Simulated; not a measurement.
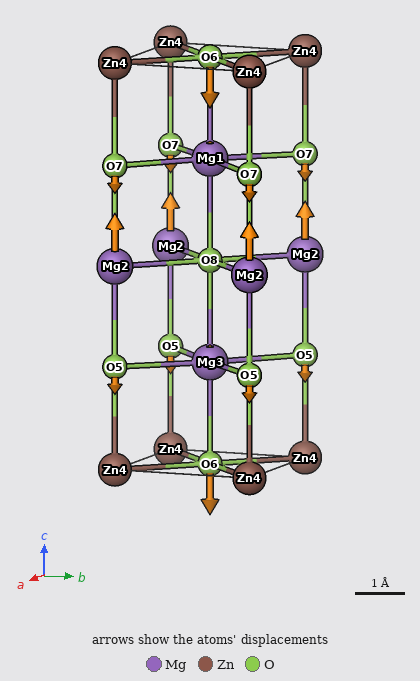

One vibrational mode of a crystal of Mg$_{3}$ZnO$_{4}$ at the zone centre. Displacements are drawn as orange arrows; their common scale and sign are arbitrary. Style: ball-and-stick. Shown: the cell of the calculation, slightly off an axis.

All numbers below come from DFT PBE, scalar-relativistic, plane waves, PAW. Settings: plane-wave cutoff 420 eV; k-point mesh 10 × 10 × 4; occupations gaussian; smearing width 0.05 eV; no spin polarisation.

Frequencies are those without the non-analytic (LO–TO) term.

### What mode is this, and where does it lie in the spectrum?

This is the A₂u mode at 342 cm⁻¹, optical level 7 of 14, counted from below, infrared-active by symmetry. The O (1d) atoms hardly move; the O (1c) and O (2g) sublattices move against the Mg (1b) and Mg (2h) and Zn sublattices, along c; it stretches the shortest Mg–O bonds (2.11 Å); the kinetic energy is shared as O 50 %, Mg 49 %, Zn 1 %.

Time and hardware: the PBE phonon run behind this needed 80 s of wall time on 2 threads of Intel Xeon Platinum 8488C (Sapphire Rapids), with a peak memory of 0.66 GiB. The host was shared with other jobs. The program was a development build.
